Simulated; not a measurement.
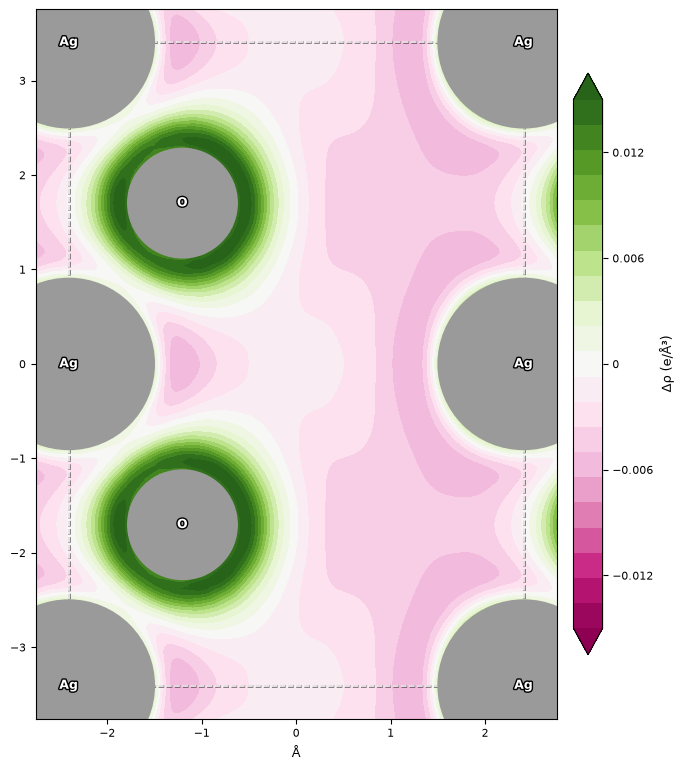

AgO: difference of two self-consistent densities at the same geometry, ρ(HSE06) − ρ(PBE), on the (011) plane of the conventional cell. Grey discs cover the cores, where the PAW densities can't be compared. Cores are masked to 0.9 Å (Ag) and 0.6 Å (O).

Space group F-43m. It comes out metallic at this level (no spin, no Hubbard term), which in such compounds can be an artefact.

Both runs: unnamed code, scalar-relativistic, plane waves and PAW, same cutoff, k-points and PAW files (made with PBE).

```
Ag O
1.0
     4.81600    0.00000    0.00000
     0.00000    0.00000   -4.81600
     0.00000    4.81600    0.00000
Ag O
4 4
Direct
  0.50000 0.50000 0.00000
  0.00000 0.50000 0.50000
  0.00000 0.00000 0.00000
  0.50000 0.00000 0.50000
  0.25000 0.75000 0.25000
  0.75000 0.75000 0.75000
  0.75000 0.25000 0.25000
  0.25000 0.25000 0.75000
```

What differs between the two levels of theory?

Against PBE, and outside the masked cores, the largest gain lies at the edge of the masked core of O, and the largest loss, 0.006 e/Å³, lies 1.2 Å from a silver nucleus and 1.6 Å from an oxygen one. Bader charges are Ag +0.87 and O −0.87 e with PBE and Ag +0.91 and O −0.91 e with HSE06. At this volume the pressure is 18 GPa with PBE and roughly 14 GPa with HSE06.

Cost: of two timed runs behind this (inputs of 2 atoms), the shorter needed 19 s of wall time and the longer 2.2 min, on one thread of Arm Neoverse V1. Launch command: `dft run input.yaml --threads 1 --pin off --max-ram 2560MiB --backend cpu --events-out ev --progress --plain --runs-dir out`. The hosts were shared with other jobs. The program was a development build.
